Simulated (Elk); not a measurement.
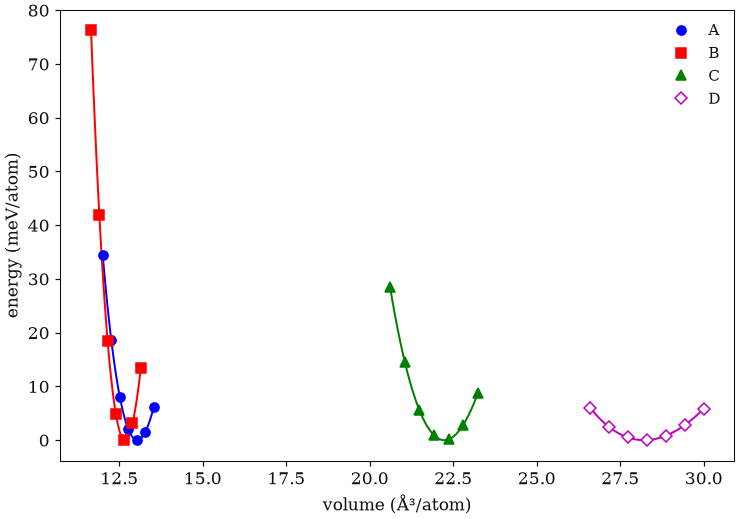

The picture above shows the energy against volume, with one curve for each compound, for KCl, ScCd, SiRu and ZnCu (all in space group Pm-3m (No. 221)). The labels are replaced by letters.

Method: all-electron LAPW DFT, no spin polarisation; energies at scaled volumes of the given cell, shape and fractions fixed, counted from the fit's minimum, third-order Birch-Murnaghan fit (Elk 11.2.3 (patched build)). Level: PBE.

occupations Fermi–Dirac; smearing width 0.05 eV; potentials APW+lo converged.

> Which letter stands for which compound?

A: ZnCu; B: SiRu; C: ScCd; D: KCl.

Cost: 4 timed runs behind this (PBE single point; inputs of 2 atoms) needed 1.9 to 3.1 min of wall time each, on 4 threads of Arm Neoverse V1 or Arm Neoverse V2. The hosts were shared with other jobs.
